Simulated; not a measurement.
## ZnSe: single-point calculation (part 2 of 2)

ZnSe (slab, 12 atoms in the cell); DFT LDA, scalar-relativistic, plane waves, PAW, no spin polarisation; cutoff 420 eV, 7×5×1 k-mesh, Gaussian smearing of 0.05 eV. The structure derives from a Materials Project entry. It belongs to a series of runs on one base structure; here: (1 1 0) slab cut from the bulk.

Geometry of the input (Å; fractional positions):
```
3.9368  0.0000  0.0000
0.0000  5.5675  0.0000
0.0000  0.0000  24.8421
Zn 0.5000  0.5000  0.3019
Se 0.0000  0.7500  0.3019
Zn 0.0000  0.0000  0.3811
Se 0.5000  0.2500  0.3811
Zn 0.5000  0.5000  0.4604
Se 0.0000  0.7500  0.4604
Zn 0.0000  0.0000  0.5396
Se 0.5000  0.2500  0.5396
Zn 0.5000  0.5000  0.6189
Se 0.0000  0.7500  0.6189
Zn 0.0000  0.0000  0.6981
Se 0.5000  0.2500  0.6981
```

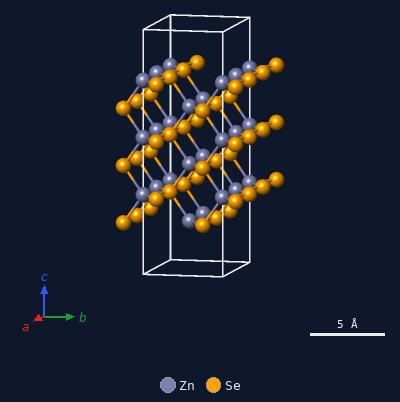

The input geometry (ball-and-stick view of the 2 × 1 repeat of the cell, with the vacuum cut short, seen slightly off an axis; bonded neighbours outside the cell are drawn too).

**Output, continued**
```
SCF iter   1: F=—  HF=-51782.649528 eV  |F-HF|=—  |Δ(HF+E_count)|=         —  Δρ=3.66e-3  dr2=5.90e-2  ethr=1.77e-3  p=0.000 e·Å  D=1.08e-13 V/Å  ΔV_dip=-0.00 eV  dr2_dipole=2.94e-8  V_vac-E_F(+/−)=4.75/4.75 eV  ⟨swp⟩=7.7  Hψ=5274  notcnv=0  defer=69
efield: sawtooth ramp at fractional position 0.9800 (placed from the atoms, in the widest stretch of the axis that holds none; the zero of the levels goes with the place), width 0.0400; the density the first Hamiltonian is built on has a dipole p = 0.000 e·Å; the dipole correction subtracts the counter field D = 1.08e-13 V/Å, which shifts the + side's vacuum level by -0.00 eV against the − side's; the planar-averaged density in the ramp window peaks in size at 8.1e-6 e/Å³
preconditioner: auto → Resta (q_TF=auto, 2.243 Å⁻¹)  ε∞=3.4  [insulator: Δε(μ)=0.964 eV  Ē_g=10.699 eV  σ=0.050 eV  W_gap=1.00  n_scr=108 (ndim 8)  ℏωp=16.5 eV  f_vac=0.504  D(μ)=0.00/eV (n_scr^D=0)  ε∞_Penn≈3.4  vacuum switching on, ρ_ref=8.3e-3 e/Å³]
SCF iter   2: F=—  HF=-51782.636975 eV  |F-HF|=—  |Δ(HF+E_count)|=   1.26e-2  Δρ=1.63e-3  dr2=1.06e-2  ethr=3.51e-5  p=0.000 e·Å  D=2.24e-5 V/Å  ΔV_dip=-0.00 eV  dr2_dipole=4.89e-8  V_vac-E_F(+/−)=4.85/4.85 eV  ⟨swp⟩=2.0  Hψ=2055  notcnv=0  defer=126
SCF iter   3: F=—  HF=-51782.635558 eV  |F-HF|=—  |Δ(HF+E_count)|=   1.42e-3  Δρ=1.08e-3  dr2=3.17e-3  ethr=6.30e-6  p=-0.000 e·Å  D=-1.22e-5 V/Å  ΔV_dip=0.00 eV  dr2_dipole=1.82e-8  V_vac-E_F(+/−)=4.83/4.83 eV  ⟨swp⟩=2.0  Hψ=1671  notcnv=0  defer=126
SCF iter   4: F=—  HF=-51782.635035 eV  |F-HF|=—  |Δ(HF+E_count)|=   5.24e-4  Δρ=2.32e-4  dr2=2.69e-4  ethr=1.89e-6  p=0.000 e·Å  D=1.74e-6 V/Å  ΔV_dip=-0.00 eV  dr2_dipole=3.21e-10  V_vac-E_F(+/−)=4.83/4.83 eV  ⟨swp⟩=2.0  Hψ=1669  notcnv=0  defer=126
SCF iter   5: F=—  HF=-51782.634951 eV  |F-HF|=—  |Δ(HF+E_count)|=   8.37e-5  Δρ=5.50e-5  dr2=2.05e-5  ethr=1.60e-7  p=0.000 e·Å  D=1.21e-6 V/Å  ΔV_dip=-0.00 eV  dr2_dipole=1.66e-10  V_vac-E_F(+/−)=4.84/4.84 eV  ⟨swp⟩=2.0  Hψ=1686  notcnv=0  defer=126
SCF iter   6: F=—  HF=-51782.634987 eV  |F-HF|=—  |Δ(HF+E_count)|=   3.58e-5  Δρ=2.28e-5  dr2=3.08e-6  ethr=1.22e-8  p=-0.000 e·Å  D=-1.71e-6 V/Å  ΔV_dip=0.00 eV  dr2_dipole=3.11e-10  V_vac-E_F(+/−)=4.84/4.84 eV  ⟨swp⟩=2.0  Hψ=1687  notcnv=0  defer=126
SCF iter   7: F=—  HF=-51782.634988 eV  |F-HF|=—  |Δ(HF+E_count)|=   1.30e-6  Δρ=1.23e-5  dr2=5.65e-7  ethr=1.83e-9  p=0.000 e·Å  D=1.76e-6 V/Å  ΔV_dip=-0.00 eV  dr2_dipole=3.28e-10  V_vac-E_F(+/−)=4.84/4.84 eV  ⟨swp⟩=2.0  Hψ=1872  notcnv=0  defer=126
SCF iter   8: F=—  HF=-51782.634988 eV  |F-HF|=—  |Δ(HF+E_count)|=   6.81e-8  Δρ=4.57e-6  dr2=1.03e-7  ethr=3.37e-10  p=-0.000 e·Å  D=-4.52e-7 V/Å  ΔV_dip=0.00 eV  dr2_dipole=2.14e-11  V_vac-E_F(+/−)=4.84/4.84 eV  ⟨swp⟩=2.0  Hψ=1698  notcnv=0  defer=126
SCF iter   9: F=-51782.634988 eV  HF=-51782.634988 eV  |F-HF|=2.08e-9  |Δ(HF+E_count)|=   1.86e-8  Δρ=1.16e-6  dr2=8.53e-9  ethr=5.95e-11  p=-0.000 e·Å  D=-4.66e-7 V/Å  ΔV_dip=0.00 eV  dr2_dipole=2.15e-11  V_vac-E_F(+/−)=4.84/4.84 eV  ⟨swp⟩=20.8  Hψ=10617  notcnv=0
SCF 1 converged in 9 iterations: F = -51782.634988 eV  dr2 = 8.53e-9
  greatest PAW one-centre occupation: 1.000 electrons in one spin orbital (limit 2), on the Se atom at site 9 (counted from 0), in its partial waves of l = 2
WARN: The output density's exchange-correlation potential varies sharply where the density is thin. Do not read a vacuum level from v_tot or v_xc, or from such a field of the output density. On a cell that repeats whose density bears no net charge and no dipole along the vacuum's axis use v_es (v_loc + v_h of the components); under efield.dipole_correction with no amplitude use v_es + v_field, which holds any external_charges[].barrier, or the levels of the report's work_function block, which leave it out; under a non-zero efield.amplitude the vacuum is tilted and has no level; on a cell that repeats and bears such a dipole with no correction it is tilted too, and efield.dipole_correction with no amplitude gives each side of its ramp a level where efield: is served; in a cell that repeats whose density bears a net charge (total_charge, or a fill off its count) it is curved and has none; of a slab under crystal.periodic whose density bears no net charge use v_es, which has a level on each side, short of where the two are joined; of another it falls or rises all the way out and has none; of a slab beside external_charges read slab_vacuum_level instead, which it has where they leave it neutral. The grid or the basis barely resolves most such structure, and the values can differ between equally converged runs; as a rule a tighter scf.convergence.dr2_threshold does not remove it. Where the density itself ripples (under the LDA too) a higher basis.ecutwfc lessens it. The files hold the spikes' plane waves up to the density's cutoff. Files: v_tot_of_output_density and the like, and their columns of v_z.tsv (output.write_potential); v_xc_of_output_density and the like, and their columns of v_comp_z.tsv (output.write_potential_components). Measured: with its Gaussian average of σ = 0.25 Å subtracted twice, the exchange-correlation potential is over 0.1 eV at 346 of the grid points where the equally averaged density (valence and model cores) is under 1e-3 e/Å³, and 0.301 eV at the most among them, at an averaged density of 4.6e-5 e/Å³. The input density's (outcome.potential() and, of a run that writes arrays, v_tot and v_xc) is over 0.1 eV, so measured, at 353 points of its own thin density, 0.301 eV at the most. See output.write_potential in the manual, Limitations
SCF converged after 9 iterations
Free energy (F): -51782.634988 eV
Harris-Foulkes:  -51782.634988 eV  (|F-HF|=2.08e-9)
Internal energy: -51782.634988 eV  (E = F + TS)
E sigma→0 (E₀):  -51782.634988 eV
Fermi energy:    1.117626 eV
Dipole field:    D = 0.000003 V/Å  (p = 0.000010 e·Å, saw-weighted, corrected)
Work function:   Φ+ = 4.8411 eV   Φ− = 4.8411 eV
Levels:          The Fermi level and band energies are counted from a zero that moves with the ramp; work functions are not
--- Per-component energies (eV) ---
  E_band       = -3354.837831
  E_kinetic    = 1507.207216
  E_local      = -161330.651851  (includes V_loc(G=0)·N_el)
  E_nonlocal   = 165.802405
  E_hartree    = 79160.378301
  E_xc         = -1433.978439
  E_vxc        = -911.176071  (∫ρ·V_xc dr)
  E_paw        = -21499.201062  (= ΣΔE_a)
  E_vpaw       = -1106.778544  (= ΣTr[D̂ρ^β])
  E_aug_tail   = -0.005735  (compensation charges beyond the density's cutoff)
  E_efield     = 0.000000  (sawtooth field / dipole correction)
  E_vefield    = 0.000000  (∫n·V_field dr)
  E_ewald      = 51625.167157
  E_core_change = 22.647022  (= ΣΔE_core)
  E_smearing   = -0.000000  (= −TS)
  E_closure    = -0.000000  (closes the sum)
  Σ components = -51782.634988   (vs F -51782.634988, Δ=0.00e0)
--- Forces (eV/Å), atoms counted from 1 ---
  atom   1  Zn     0.00000000     1.05611733     1.10499643
  atom   2  Se    -0.00000000    -0.50579283    -0.87461760
  atom   3  Zn     0.00000000    -0.20391088     0.00436726
  atom   4  Se    -0.00000000    -0.40409268    -0.37318991
  atom   5  Zn     0.00000000     0.09954677     0.07644669
  atom   6  Se     0.00000000    -0.04186538     0.16278490
  atom   7  Zn    -0.00000000     0.09954849    -0.07644267
  atom   8  Se    -0.00000000    -0.04186414    -0.16278431
  atom   9  Zn     0.00000000    -0.20391022    -0.00436347
  atom  10  Se     0.00000000    -0.40408724     0.37317509
  atom  11  Zn    -0.00000000     1.05612135    -1.10499803
  atom  12  Se     0.00000000    -0.50578735     0.87460456
  max |Σ_I F_I| component: 2.32e-5 eV/Å
--- Stress (GPa, compression-positive) ---
       -0.820017       0.000000      -0.000000
        0.000000      -0.816782       0.000004
       -0.000000       0.000004      -0.163321
  P = ⅓ Tr σ = -0.6000 GPa (-6.000 kbar)
--- Band table (eV; the first three rows and the last of 12) ---
  k-point 0: bands = ["-46.6632", "-46.6632", "-46.6565", "-46.6565", "-46.6537", "-46.6537", "-46.6398", "-46.6398", "-46.6360", "-46.6360", "-46.5520", "-46.5517", "-46.5502", "-46.5501", "-46.5464", "-46.5462", "-46.5432", "-46.5431", "-46.5418", "-46.5418", "-46.0959", "-46.0959", "-46.0946", "-46.0946", "-46.0078", "-46.0078", "-45.9908", "-45.9908", "-45.9676", "-45.9676", "-12.9498", "-12.6261", "-12.2029", "-11.9259", "-11.5159", "-11.5116", "-6.2778", "-6.2571", "-6.2535", "-6.2297", "-6.2148", "-6.1911", "-6.1833", "-6.1718", "-6.1533", "-6.1254", "-6.1110", "-6.0977", "-6.0546", "-6.0293", "-5.9977", "-5.9624", "-5.9324", "-5.9292", "-5.8937", "-5.8777", "-5.8755", "-5.8754", "-5.8650", "-5.8363", "-5.8354", "-5.8057", "-5.7950", "-5.7328", "-5.6087", "-5.6080", "-4.4235", "-4.1984", "-3.7707", "-2.9730", "-2.4347", "-2.4111", "-1.8138", "-1.6390", "-1.6181", "-1.1468", "-0.8225", "-0.6205", "-0.5080", "0.0946", "0.3098", "0.3952", "0.4712", "0.5996", "1.6357", "2.4109", "3.6779", "3.7451", "4.2066", "4.3942", "4.5989", "5.1778", "5.1932", "5.4992", "6.1667", "6.2504", "6.2787", "6.4876", "6.7485", "6.8563", "6.9946"]
  k-point 1: bands = ["-46.6632", "-46.6632", "-46.6565", "-46.6565", "-46.6537", "-46.6537", "-46.6398", "-46.6398", "-46.6360", "-46.6359", "-46.5519", "-46.5518", "-46.5502", "-46.5501", "-46.5464", "-46.5463", "-46.5432", "-46.5431", "-46.5418", "-46.5418", "-46.0959", "-46.0959", "-46.0946", "-46.0946", "-46.0078", "-46.0078", "-45.9908", "-45.9908", "-45.9676", "-45.9676", "-12.8618", "-12.5667", "-12.2039", "-12.0215", "-11.5547", "-11.5520", "-6.2593", "-6.2586", "-6.2416", "-6.2306", "-6.2000", "-6.1841", "-6.1819", "-6.1654", "-6.1539", "-6.1263", "-6.1248", "-6.0991", "-6.0538", "-6.0466", "-6.0271", "-5.9808", "-5.9286", "-5.9167", "-5.8839", "-5.8752", "-5.8737", "-5.8730", "-5.8660", "-5.8440", "-5.8401", "-5.7999", "-5.7937", "-5.7570", "-5.6795", "-5.6622", "-4.3076", "-4.2762", "-3.9012", "-3.3350", "-2.3253", "-2.0146", "-1.7827", "-1.4508", "-1.3729", "-1.0203", "-0.7925", "-0.6090", "-0.4534", "0.0393", "0.1423", "0.3100", "0.3386", "0.4045", "2.3096", "2.4355", "3.5197", "3.8262", "4.0130", "4.2937", "4.5575", "4.7229", "5.1539", "5.6672", "6.2512", "6.3573", "6.5880", "6.8185", "6.8516", "6.8693", "7.0028"]
  k-point 2: bands = ["-46.6632", "-46.6632", "-46.6565", "-46.6565", "-46.6537", "-46.6537", "-46.6398", "-46.6398", "-46.6360", "-46.6359", "-46.5519", "-46.5518", "-46.5502", "-46.5501", "-46.5463", "-46.5463", "-46.5432", "-46.5431", "-46.5418", "-46.5418", "-46.0959", "-46.0959", "-46.0946", "-46.0946", "-46.0078", "-46.0078", "-45.9908", "-45.9908", "-45.9676", "-45.9676", "-12.6246", "-12.4361", "-12.2666", "-12.2510", "-11.6185", "-11.6093", "-6.2653", "-6.2555", "-6.2028", "-6.1966", "-6.1831", "-6.1739", "-6.1738", "-6.1572", "-6.1440", "-6.1408", "-6.1291", "-6.1088", "-6.1008", "-6.0898", "-6.0252", "-6.0025", "-5.9281", "-5.9086", "-5.8927", "-5.8733", "-5.8724", "-5.8720", "-5.8654", "-5.8568", "-5.8170", "-5.8074", "-5.7920", "-5.7913", "-5.7520", "-5.7156", "-4.5398", "-4.4331", "-3.5665", "-3.4119", "-2.7710", "-2.0834", "-1.1283", "-0.9909", "-0.9339", "-0.6897", "-0.5582", "-0.3895", "-0.3829", "-0.3525", "-0.0156", "0.0058", "0.1136", "0.1369", "2.5499", "2.5592", "3.5935", "3.6705", "4.2386", "4.3028", "4.4316", "4.6389", "5.3277", "5.5582", "6.1999", "6.5152", "6.7697", "6.8563", "7.0660", "7.1634", "7.2342"]
  k-point 11: bands = ["-46.6630", "-46.6630", "-46.6565", "-46.6565", "-46.6538", "-46.6538", "-46.6399", "-46.6399", "-46.6357", "-46.6357", "-46.5517", "-46.5517", "-46.5503", "-46.5502", "-46.5462", "-46.5462", "-46.5430", "-46.5430", "-46.5419", "-46.5419", "-46.0957", "-46.0957", "-46.0947", "-46.0947", "-46.0078", "-46.0077", "-45.9909", "-45.9908", "-45.9675", "-45.9675", "-12.2000", "-12.1415", "-12.0045", "-11.9896", "-11.3010", "-11.2989", "-6.1907", "-6.1830", "-6.1708", "-6.1707", "-6.1514", "-6.1465", "-6.1061", "-6.0953", "-6.0684", "-6.0624", "-6.0085", "-6.0077", "-5.9590", "-5.9570", "-5.9314", "-5.9167", "-5.8891", "-5.8847", "-5.8728", "-5.8676", "-5.8523", "-5.8467", "-5.8111", "-5.7987", "-5.7871", "-5.7230", "-5.6446", "-5.6424", "-5.5687", "-5.5685", "-4.7960", "-4.5000", "-4.4595", "-4.3176", "-3.9780", "-3.9732", "-2.4628", "-2.3320", "-1.9631", "-1.8152", "-1.5185", "-1.3596", "-1.0322", "-0.9056", "-0.8171", "-0.5164", "-0.0122", "0.0898", "2.5005", "2.6138", "4.2222", "4.2897", "4.9623", "5.1409", "5.5466", "5.7861", "6.2070", "6.3189", "6.6295", "6.6692", "6.8599", "7.1158", "7.3792", "7.3900", "7.6155"]
```

**Summary**

```tsv
quantity	value
outcome	converged
electrons treated	168
free energy	−51782.6350 eV
vacuum level above the Fermi level, top face	4.84 eV
vacuum level above the Fermi level, bottom face	4.84 eV
Fermi energy	1.118 eV
gap on the k-point mesh	1.04 eV
vacuum level above the Fermi level (upper face)	4.84 eV
largest force (length of the vector)	1.529 eV/Å
hardware	4 threads of Arm Neoverse V2, 128 GiB of memory available, shared host
wall time	39 s (CPU time 2.1 min)
peak memory	1.5 GiB
```

**Notes**

The program warns: the exchange-correlation potential is rough where the density is thin.
